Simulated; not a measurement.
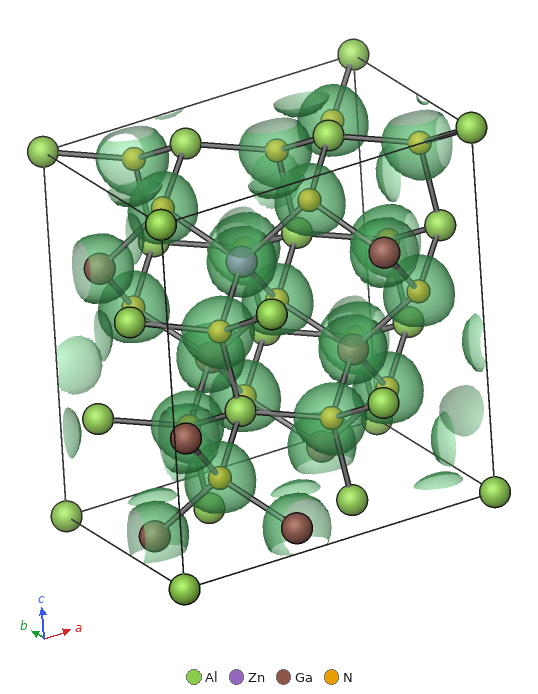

*Al₉ZnGa₈N₁₈ (cell with a defect). Isosurface of the valence charge density (pseudo) at 1 e/Å³ (green), seen slightly off an axis. Sticks mark near contacts.*

Spin-polarised.

The calculation used DFT PBE, scalar-relativistic, plane waves, PAW.

The density is the valence pseudo-density of a PAW calculation; it isn't the true density close to the nuclei.

```yaml
crystal:
  lattice:
    - [4.75833, 2.74722, 5.14278]
    - [-4.75833, 2.74722, 5.14278]
    - [0.00000, -5.49445, 5.14278]
  atoms:
    - { symbol: Al, position: [0.66704, 0.66706, 0.66656] }
    - { symbol: Al, position: [0.66656, 0.00030, 0.33329] }
    - { symbol: Al, position: [0.00093, 0.33226, 0.66528] }
    - { symbol: Al, position: [0.66707, 0.33359, 0.00007] }
    - { symbol: Al, position: [0.00035, 0.66661, 0.33329] }
    - { symbol: Al, position: [0.33226, 0.00093, 0.66529] }
    - { symbol: Al, position: [0.00036, 0.00033, 0.99963] }
    - { symbol: Al, position: [0.33228, 0.33230, 0.33391] }
    - { symbol: Al, position: [0.33363, 0.66710, 0.00009] }
    - { symbol: Zn, position: [0.38564, 0.38553, 0.71850] }
    - { symbol: Ga, position: [0.38749, 0.71989, 0.38839] }
    - { symbol: Ga, position: [0.71985, 0.05548, 0.72035] }
    - { symbol: Ga, position: [0.38740, 0.05549, 0.05290] }
    - { symbol: Ga, position: [0.71990, 0.38734, 0.38846] }
    - { symbol: Ga, position: [0.05549, 0.71986, 0.72031] }
    - { symbol: Ga, position: [0.72150, 0.72157, 0.05454] }
    - { symbol: Ga, position: [0.05503, 0.05499, 0.38795] }
    - { symbol: Ga, position: [0.05554, 0.38728, 0.05291] }
    - { symbol: N, position: [0.25498, 0.25497, 0.58795] }
    - { symbol: N, position: [0.25983, 0.59269, 0.25975] }
    - { symbol: N, position: [0.59267, 0.92674, 0.59280] }
    - { symbol: N, position: [0.25981, 0.92675, 0.92567] }
    - { symbol: N, position: [0.59270, 0.25982, 0.25975] }
    - { symbol: N, position: [0.92676, 0.59267, 0.59278] }
    - { symbol: N, position: [0.59357, 0.59353, 0.92650] }
    - { symbol: N, position: [0.92624, 0.92623, 0.25924] }
    - { symbol: N, position: [0.92677, 0.25980, 0.92567] }
    - { symbol: N, position: [0.54768, 0.54768, 0.53834] }
    - { symbol: N, position: [0.54269, 0.87632, 0.20927] }
    - { symbol: N, position: [0.87478, 0.20924, 0.54226] }
    - { symbol: N, position: [0.54766, 0.20539, 0.88069] }
    - { symbol: N, position: [0.87634, 0.54270, 0.20925] }
    - { symbol: N, position: [0.20926, 0.87474, 0.54225] }
    - { symbol: N, position: [0.87635, 0.87629, 0.87568] }
    - { symbol: N, position: [0.20927, 0.20926, 0.20777] }
    - { symbol: N, position: [0.20540, 0.54768, 0.88069] }
```

Q: Which contacts does the surface bridge?

A: At this value the density breaks into separate islands; it holds about 60 % of the electrons treated as valence (semicore included). It bridges none of the near contacts. It is pinched off along the sampled Al–N (1.89 Å), Ga–N (1.93 Å), Zn–N (2.01 Å) and Ga–N (1.97 Å) contacts. On the grid the lowest density along these lines, outside the cores, is 0.58 e/Å³ (Al–N, 1.89 Å), 0.74 e/Å³ (Ga–N, 1.93 Å), 0.6 e/Å³ (Zn–N, 2.01 Å) and 0.68 e/Å³ (Ga–N, 1.97 Å).

Run time: the PBE relaxation behind this (36 atoms in its input) took 67 s on 4 threads of Intel Xeon 6975P-C (Granite Rapids), with a peak memory of 1.7 GiB. The command was `dft run input.yaml --threads 4 --pin off --max-ram 10240MiB --backend cpu --events-out ev --progress --plain --runs-dir out`. The host was shared, and the program was a development build.
